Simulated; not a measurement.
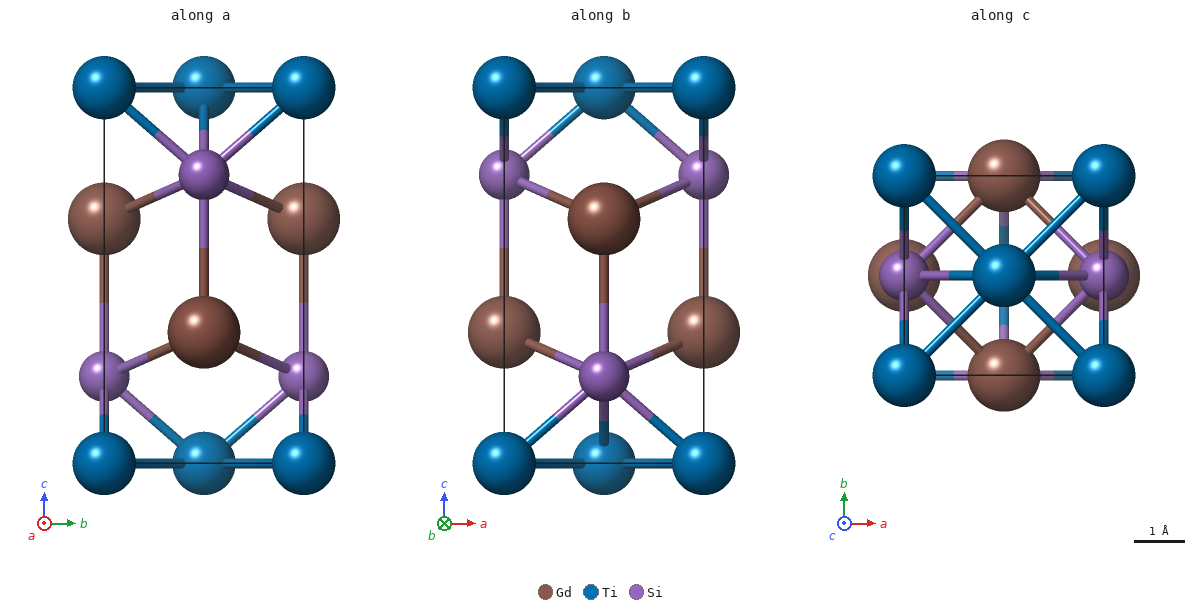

View along the a axis, along the b axis and along the c axis, drawn as a ball-and-stick model. Thin lines show the conventional unit cell, with boundary atoms drawn in all their periodic places.

The composition is GdTiSi.

Which prototype does it follow?

PbFCl type.

Describe the connectivity.

The bonds build a three-dimensional framework.

The cell started as a structure as deposited in the Crystallography Open Database. Earlier steps of the study, as a rule a relaxation of our own, may have changed the cell and positions, so they can lie some per cent off the listed ones. It went into a calculation with the program.

Time and hardware: the PBEsol single point behind this took 16 s (wall time) on 8 threads of Intel Xeon Platinum 8488C (Sapphire Rapids). Shared host; development build.
